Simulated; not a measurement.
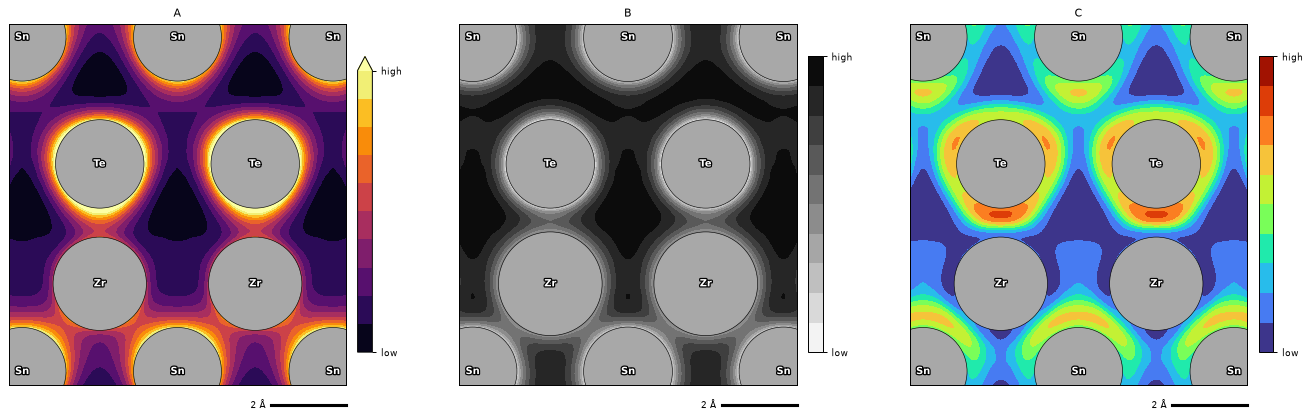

ZrSnTe: 3 fields on the (010) plane of the conventional cell, with unlabelled colour scales. Grey discs cover the atomic cores.

Space group P4/nmm; a cell that goes back to a database of computed crystals (as listed there, or changed since), not necessarily the ambient phase; started from the ZrSnTe prototype, which need not be the ambient phase; changed on purpose from its base cell (volume × 1.040); computed pressure about −3 GPa in this cell.

The calculation used DFT r2SCAN, scalar-relativistic, plane waves, PAW.

### Match the panels to the quantities (electron localisation function, electrostatic potential energy of an electron and valence pseudo-density).

Panel A: valence pseudo-density. Panel B: electrostatic potential energy of an electron (low next to the atoms, rising into the space between them). Panel C: electron localisation function. From the grid: Zr–Te (3.19 Å): ρ at the midpoint is about 0.23 e/Å³, with its minimum of 0.2 e/Å³ about 1.4 Å from Zr; the ELF peaks at about 0.80 in the valence shell of Te, 1.4 Å from its nucleus, and is about 0.60 at the midpoint.

The r2SCAN fixed-volume relaxation behind this (6 atoms in its input) took 57 s of wall time on 4 threads of Arm Neoverse V1, with a peak memory of 1 GiB. Command: `dft run input.yaml --threads 4 --pin off --max-ram 7168MiB --backend cpu --events-out ev --progress --plain --runs-dir out`. The host was shared with other jobs. The program was a development build.
